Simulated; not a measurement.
# CoTe2 (Mattagamite): a series of runs

Runs on CoTe2 (Mattagamite), each read by itself: gap and moments.

Method: DFT PBE+U, scalar-relativistic, plane waves, PAW.

## (1) The starting structure

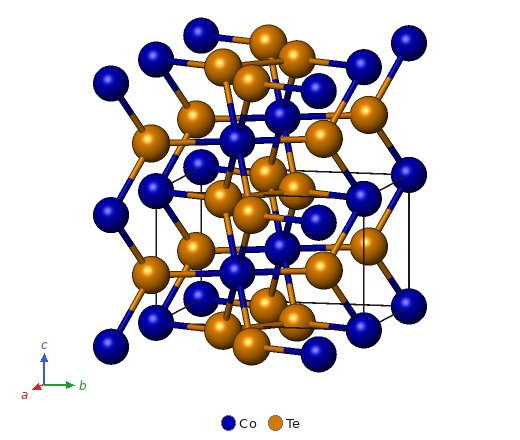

Start, viewed slightly off an axis; cobalt blue, tellurium orange. 2×1×2 cells are drawn. Atoms on the faces are drawn again on the opposite ones.

As a file:

```xyz
6
Lattice="5.3790 0.0000 0.0000 0.0000 6.5159 0.0000 0.0000 0.0000 4.0323" Properties=species:S:1:pos:R:3 pbc="T T T"
Co    0.0000    0.0000    0.0000
Co    2.6895    3.2579    2.0162
Te    1.1478    2.4065    0.0000
Te    1.5417    5.6645    2.0162
Te    4.2312    4.1094    0.0000
Te    3.8373    0.8514    2.0162
```

## (2) Coarse mesh, to find the state of the open shells

The input, input.yaml:

```yaml
crystal:
  lattice:
    - [5.3790151201, 0.0, 0.0]
    - [0.0, 6.5158978823, 0.0]
    - [0.0, 0.0, 4.0323126699]
  atoms:
    - { symbol: Co, position: [0.0, 0.0, 0.0], spin: 5.0 }
    - { symbol: Co, position: [0.5, 0.5, 0.5], spin: -5.0 }
    - { symbol: Te, position: [0.2133871817, 0.3693279842, 0.0] }
    - { symbol: Te, position: [0.2866128183, 0.8693279842, 0.5] }
    - { symbol: Te, position: [0.7866128183, 0.6306720158, 0.0] }
    - { symbol: Te, position: [0.7133871817, 0.1306720158, 0.5] }
basis:
  ecutwfc: 420
  ecutrho_ratio: 4
kpoints:
  mp_grid: { grid: [3, 2, 4] }
hamiltonian:
  xc: pbe
  hubbard: { sites: [{ species: Co, l: d, u_eff: 3.3 }] }
scf:
  occupations: { method: gaussian, width: 0.05 }
output:
  forces: true
  stress: true
  eigenvalues: true
  populations: true
  hubbard: { sites: [{ species: Co, l: d }] }
magnetization:
  spin_polarized: true
```

The run is started by

```sh
dft run input.yaml --threads 8 --pin off --max-ram 22528MiB --backend cpu --events-out ev --progress --plain --runs-dir out
```

The program printed, shortened:

```text
Warning: where an SCF of this run starts from atoms to list the orders of its open shells, Co (site 0, from 0) starts with 3.00 μB on its 3d shell, in the place of the 5.00 μB that the deck gives it: its open shells can hold no more by Hund's first rule. To start from spheres of the given [...]
Warning: RAYON_NUM_THREADS=8 ignored (pool sized by the plan → 8); use --threads N
Co: projections on atomic orbitals take those of the free atom [Ne] 3s2 3p6 3d7 4s2, of charge +0.00 (hamiltonian.pseudopotentials.projection_atoms); the dataset's partial waves leave at most 1.4e-6 of an orbital's norm unspanned inside its sphere
Te: projections on atomic orbitals take those of the free atom [Kr] 4d10 5s2 5p4, of charge +0.00 (hamiltonian.pseudopotentials.projection_atoms); the dataset's partial waves leave at most 7.8e-6 of an orbital's norm unspanned inside its sphere
[...]
Pseudopotentials: kind: paw
Pseudopotential: Co, paw, valence charge 17, recommended cutoff 420 eV (normal), Co.paw
Pseudopotential: Te, paw, valence charge 16, recommended cutoff 420 eV (normal), Te.paw
Functional definition: PBE
[...]
Crystal: 6 atoms, lattice volume = 141.329 Å³
Basis set: ecut = 420 eV, 2757 PW (Γ), exchange–correlation on 72×90×54 points (8 copies of the dense FFT grid, shifted against one another)
Bands: 65, of which v1, the nominal top of the filled ones, is band 49 counted from 1 (48 counted from 0)
Symmetry: 4 space group operations
Space group: P2/m (ITA 10), of the structure as read, at distance tolerance 5.2e-5 Å
Magnetic group: BNS 58.397 (UNI 495), of the structure as read, at distance tolerance 5.2e-5 Å
k-points: 12 of 24
[...]
Starting moments: Σ|m| = 10 μB on 2 of 6 sites
[...]
WARN: an SCF from ferromagnetic starting moments (-5.00, -5.00, 0.00, 0.00, 0.00, 0.00 Bohr magnetons, atom by atom) was not made, by what the run has read of turns of its moments that order reads lower: the deck asks for what bars it, or types moments that do [...]
  atom   3  Te    -0.12327930    -0.10408869    -0.00000000
  atom   4  Te     0.12236027    -0.10308444    -0.00000000
  atom   5  Te     0.12327930     0.10408869     0.00000000
  atom   6  Te    -0.12236027     0.10308444     0.00000000
[...]
--- Stress (GPa, compression-positive) ---
        1.853204      -0.001567      -0.000000
       -0.001557      -1.995316      -0.000000
       -0.000000      -0.000000       1.269641
  P = ⅓ Tr σ = 0.3758 GPa (3.758 kbar)
--- Band table (eV; the first three rows and the last of 24) ---
[...]
Occupation matrices written to <dir>
--- Löwdin populations: 6 sites ---
  site symbol       q [e]    m [muB]
     0     Co     16.5728     1.4881
     1     Co     16.5727    -1.4887
     2     Te     16.0669     0.0009
     3     Te     16.0670    -0.0010
     4     Te     16.0669     0.0009
     5     Te     16.0670    -0.0010
  spilling = 0.005988 (of n_electrons = 98.000000)
--- Occupation matrices: 2 shells (run DFT+U table (all-electron-ortho-atomic); ε = 3.96e-3) ---
  Co0 d_3D: site group C2h (2/m)
  Co0 d_3D up     Tr n = 4.7028  λ = 0.862 0.934 0.967 0.967 0.974  [xy 0.47 (Eg 0.99) Ag(1.00) | xz 0.64 (Eg 0.97) Bg(1.00) | 2× x2-y2 0.39 (T2g 0.99) Ag(0.50) | z2 0.62 (T2g 1.00) Ag(1.00)]
  Co0 d_3D dn     Tr n = 3.2135  λ = 0.190 0.247 0.900 0.922 0.954  [xz 0.75 (Eg 1.00) Bg(1.00) | xy 0.53 (Eg 1.00) Ag(1.00) | yz 0.75 (T2g 1.00) Bg(1.00) | x2-y2 0.58 (T2g 1.00) Ag(1.00) | z2 0.78 (T2g 1.00) Ag(1.00)]
  Co1 d_3D: site group C2h (2/m)
  Co1 d_3D up     Tr n = 3.2131  λ = 0.190 0.247 0.900 0.922 0.954  [xz 0.75 (Eg 1.00) Bg(1.00) | xy 0.53 (Eg 1.00) Ag(1.00) | yz 0.75 (T2g 1.00) Bg(1.00) | x2-y2 0.58 (T2g 1.00) Ag(1.00) | z2 0.78 (T2g 1.00) Ag(1.00)]
  Co1 d_3D dn     Tr n = 4.7031  λ = 0.862 0.934 0.967 0.967 0.974  [xy 0.46 (Eg 0.99) Ag(1.00) | xz 0.64 (Eg 0.97) Bg(1.00) | 2× x2-y2 0.39 (T2g 0.99) Ag(0.50) | z2 0.62 (T2g 1.00) Ag(1.00)]
  Tr n, λ and their labels are of the run-group-symmetrised matrices; stabiliser: 8 of 16 elements of G0×{1,Θ} (closed), max defect 7.0e-4 at τ = 8.4e-4
```

Caution: the run may have ended on a state that is not the lowest.

Wall time 38 s (8 threads of Intel Xeon at 2.70GHz, shared host); peak memory 1.2 GiB.

## (3) Coarse mesh, to find the state of the open shells

The input, input.yaml:

```yaml
crystal:
  lattice:
    - [5.3790151201, 0.0, 0.0]
    - [0.0, 6.5158978823, 0.0]
    - [0.0, 0.0, 8.0646253398]
  atoms:
    - { symbol: Co, position: [0.0, 0.0, 0.0], spin: 5.0 }
    - { symbol: Co, position: [0.5, 0.5, 0.25], spin: 5.0 }
    - { symbol: Te, position: [0.2133871817, 0.3693279842, 0.0] }
    - { symbol: Te, position: [0.2866128183, 0.8693279842, 0.25] }
    - { symbol: Te, position: [0.7866128183, 0.6306720158, 0.0] }
    - { symbol: Te, position: [0.7133871817, 0.1306720158, 0.25] }
    - { symbol: Co, position: [0.0, 0.0, 0.5], spin: -5.0 }
    - { symbol: Co, position: [0.5, 0.5, 0.75], spin: -5.0 }
    - { symbol: Te, position: [0.2133871817, 0.3693279842, 0.5] }
    - { symbol: Te, position: [0.2866128183, 0.8693279842, 0.75] }
    - { symbol: Te, position: [0.7866128183, 0.6306720158, 0.5] }
    - { symbol: Te, position: [0.7133871817, 0.1306720158, 0.75] }
basis:
  ecutwfc: 420
  ecutrho_ratio: 4
kpoints:
  mp_grid: { grid: [3, 2, 2] }
hamiltonian:
  xc: pbe
  hubbard: { sites: [{ species: Co, l: d, u_eff: 3.3 }] }
scf:
  occupations: { method: gaussian, width: 0.05 }
output:
  forces: true
  stress: true
  eigenvalues: true
  populations: true
  hubbard: { sites: [{ species: Co, l: d }] }
magnetization:
  spin_polarized: true
```

The run is started by

```sh
dft run input.yaml --threads 8 --pin off --max-ram 22528MiB --backend cpu --events-out ev --progress --plain --runs-dir out
```

The program printed, shortened:

```text
Warning: where an SCF of this run starts from atoms to list the orders of its open shells, Co (sites 0, 1, from 0) starts with 3.00 μB on its 3d shell, in the place of the 5.00 μB that the deck gives it: its open shells can hold no more by Hund's first rule. To start from spheres of the [...]
Warning: RAYON_NUM_THREADS=8 ignored (pool sized by the plan → 8); use --threads N
Co: projections on atomic orbitals take those of the free atom [Ne] 3s2 3p6 3d7 4s2, of charge +0.00 (hamiltonian.pseudopotentials.projection_atoms); the dataset's partial waves leave at most 1.4e-6 of an orbital's norm unspanned inside its sphere
Te: projections on atomic orbitals take those of the free atom [Kr] 4d10 5s2 5p4, of charge +0.00 (hamiltonian.pseudopotentials.projection_atoms); the dataset's partial waves leave at most 7.8e-6 of an orbital's norm unspanned inside its sphere
[...]
Pseudopotentials: kind: paw
Pseudopotential: Co, paw, valence charge 17, recommended cutoff 420 eV (normal), Co.paw
Pseudopotential: Te, paw, valence charge 16, recommended cutoff 420 eV (normal), Te.paw
Functional definition: PBE
[...]
Crystal: 12 atoms, lattice volume = 282.658 Å³
[...]
WARN: an SCF from ferromagnetic starting moments (-5.00, -5.00, 0.00, 0.00, 0.00, 0.00, -5.00, -5.00, 0.00, 0.00, 0.00, 0.00 Bohr magnetons, atom by atom) was not made, by what the run has read of turns of its moments that order reads lower: the deck asks for what bars it, or types [...]
  Co1 d_3D: site group C2h (2/m)
  Co1 d_3D up     Tr n = 4.6999  λ = 0.895 0.903 0.960 0.964 0.978  [2× xz 0.40 (Eg 0.99) Ag(0.50) | 2× yz 0.40 (T2g 1.00) Ag(0.50) | z2 0.62 (T2g 0.99) Ag(1.00)]
  Co1 d_3D dn     Tr n = 3.2169  λ = 0.193 0.218 0.921 0.933 0.952  [xz 0.81 (Eg 1.00) Bg(1.00) | xy 0.51 (Eg 1.00) Ag(1.00) | yz 0.81 (T2g 1.00) Bg(1.00) | x2-y2 0.59 (T2g 1.00) Ag(1.00) | z2 0.78 (T2g 1.00) Ag(1.00)]
  Co6 d_3D: site group C2h (2/m)
  Co6 d_3D up     Tr n = 3.2169  λ = 0.193 0.218 0.921 0.933 0.952  [xz 0.81 (Eg 1.00) Bg(1.00) | xy 0.51 (Eg 1.00) Ag(1.00) | yz 0.81 (T2g 1.00) Bg(1.00) | x2-y2 0.59 (T2g 1.00) Ag(1.00) | z2 0.78 (T2g 1.00) Ag(1.00)]
  Co6 d_3D dn     Tr n = 4.6999  λ = 0.895 0.903 0.960 0.964 0.978  [2× xz 0.40 (Eg 0.99) Ag(0.50) | 2× yz 0.40 (T2g 1.00) Ag(0.50) | z2 0.62 (T2g 0.99) Ag(1.00)]
  Co7 d_3D: site group C2h (2/m)
  Co7 d_3D up     Tr n = 3.2169  λ = 0.193 0.218 0.921 0.933 0.952  [xz 0.81 (Eg 1.00) Bg(1.00) | xy 0.51 (Eg 1.00) Ag(1.00) | yz 0.81 (T2g 1.00) Bg(1.00) | x2-y2 0.59 (T2g 1.00) Ag(1.00) | z2 0.78 (T2g 1.00) Ag(1.00)]
  Co7 d_3D dn     Tr n = 4.6999  λ = 0.895 0.903 0.960 0.964 0.978  [2× xz 0.40 (Eg 0.99) Ag(0.50) | 2× yz 0.40 (T2g 1.00) Ag(0.50) | z2 0.62 (T2g 0.99) Ag(1.00)]
  Tr n, λ and their labels are of the run-group-symmetrised matrices; stabiliser: 8 of 32 elements of G0×{1,Θ} (closed), max defect 3.0e-15 at τ = 2.1e-3
```

Caution: the run may have ended on a state that is not the lowest.

Wall time 69 s (8 threads of Intel Xeon at 2.70GHz, shared host); peak memory 2.2 GiB.

## (4) The runs at a glance

| step | level | volume (Å³/atom) | pressure (GPa) | gap on the mesh (eV) | largest spin moment (μB) | time |
| --- | --- | --- | --- | --- | --- | --- |
| 2 | PBE+U, scalar-relativistic | 23.555 | 0.4 | metal | 1.49 | 38 s |
| 3 | PBE+U, scalar-relativistic | 23.555 | 0.4 | metal | 1.48 | 69 s |

Each row holds for the state that its run reached, which need not be the ground state, so the rows aren't joined into a trend here.
